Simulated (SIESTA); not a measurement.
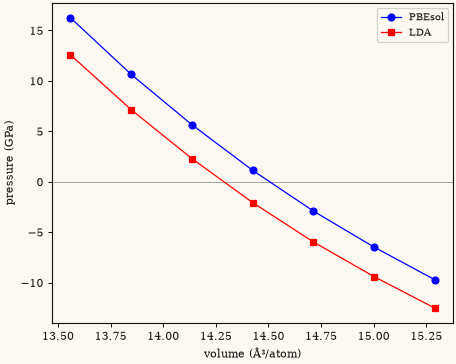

Figure. Pressure against volume, with one curve for each functional, for P₂Ru (space group Pnnm).

Settings that differ: PBEsol: k mesh 5×5×9; LDA: k mesh 4×4×7.

The fitted equilibrium volumes, smallest first, are LDA 14.284, PBEsol 14.503 Å³/atom. The fitted bulk moduli, smallest first, are PBEsol 207.3, LDA 214.8 GPa. For PBEsol, the pressure falls from 16.26 GPa at volume 13.56 Å³/atom to −9.71 GPa at 15.29 Å³/atom, and changes sign near 14.51 Å³/atom. For LDA, the pressure falls from 12.59 GPa at volume 13.56 Å³/atom to −12.52 GPa at 15.29 Å³/atom, and changes sign near 14.29 Å³/atom.

Method: DFT in numerical atomic orbitals with pseudopotentials, no spin polarisation; energies at scaled volumes of the given cell, shape and fractions fixed, counted from the fit's minimum, third-order Birch-Murnaghan fit (SIESTA 5.4.2). All runs: no spin polarisation.

- occupations: Fermi–Dirac
- smearing width: 0.05 eV
- potentials: PseudoDojo 0.4 standard, converted to PSML, two zetas on semicore shells

Caveats: mulliken charges of long orbitals; the atomic fractions, and in a volume scan the shape, are frozen while scaling, which makes layered, chain and framework solids too stiff.

Wall time of the runs with 6 atoms in the input: PBEsol single point (7 runs), 94 s to 1.8 min each; LDA single point (7 runs), 6.8 to 7.1 min each; PBEsol equation of state, 12 min; LDA equation of state, 48 min. They ran on one thread of AMD EPYC 9R45 (Zen 5) or Intel Xeon at 2.5 GHz (Skylake/Cascade Lake). Each time covers all that its run computed. The hosts were shared with other jobs.
